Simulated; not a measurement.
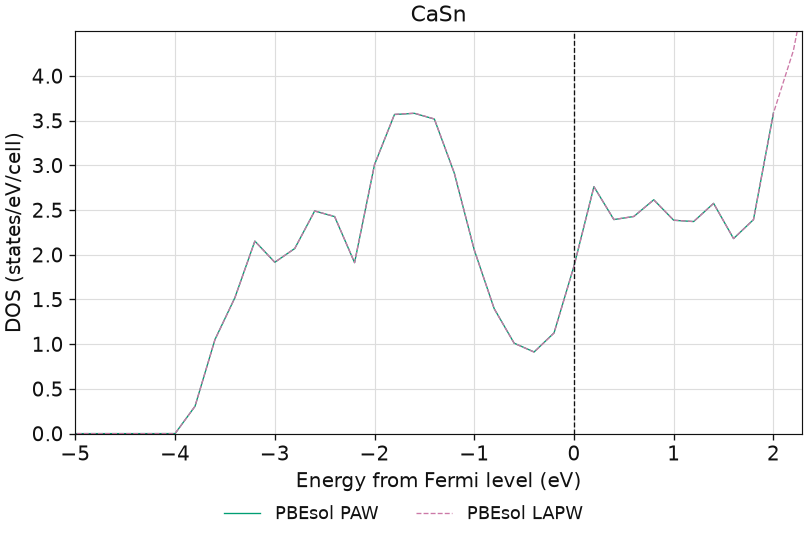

Total densities of states of CaSn, space group Cmcm (No. 63), 4 atoms in the cell, by two methods on the same cell. Each is counted from its own Fermi level.

Question: How do the methods compare?

Answer: PBEsol PAW gives a metal with about 1.9 states per eV and cell at the Fermi level and PBEsol LAPW gives a metal with about 1.9 states per eV and cell at the Fermi level.

Settings. PBEsol PAW: DFT, PBEsol, PAW with the program's default frozen-core files, scalar-relativistic, no spin polarisation, 8×8×8 k mesh, 420 eV cutoff. PBEsol LAPW: DFT, PBEsol, all-electron LAPW, scalar-relativistic, no spin polarisation, 8×8×8 k mesh.

Time and hardware: of two timed runs behind this (inputs of 4 atoms), the shorter took 67 s of wall time and the longer 2.7 min, on one thread (processor not recorded). The program was a development build.
